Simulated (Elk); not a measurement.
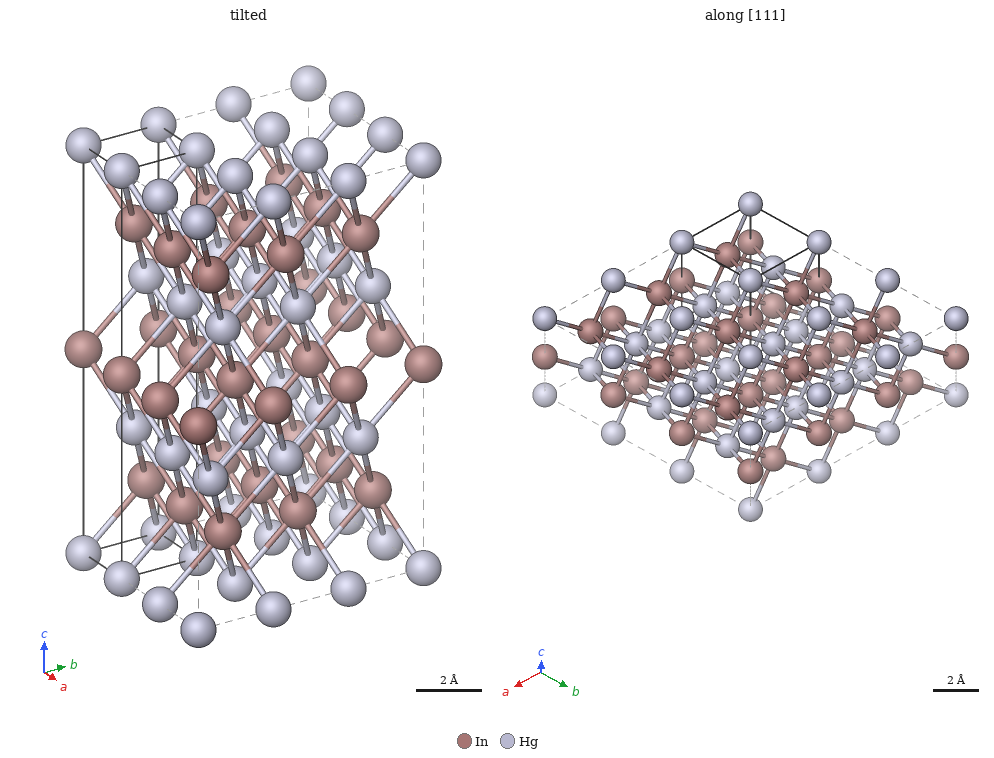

View slightly off an axis and along [111], drawn as a ball-and-stick model. The structure is repeated 3×3×1 times; solid lines mark one conventional unit cell. Cell: a = 3.592 Å, b = 3.592 Å, c = 13.072 Å, α = 90.00°, β = 90.00°, γ = 120.00°.

- Its composition is InHg.
- It is rhombohedral (trigonal R), space group R-3m (No. 166).
- One cell contains 3 In, 3 Hg, 6 atoms in all.
- Each In atom has six Hg at about 3.0 Å around it. Hg bonds to six In at about 3.0 Å.
- The bonds build a three-dimensional framework.

The structure comes from a structure as deposited in the Crystallography Open Database. Earlier steps of the study may have refined or changed the cell and positions. A calculation with Elk used it as input.

The Elk run behind this (2 atoms in its input) took 71 s of wall time on one thread (processor not recorded). Command: `OMP_NUM_THREADS=1 elk`.
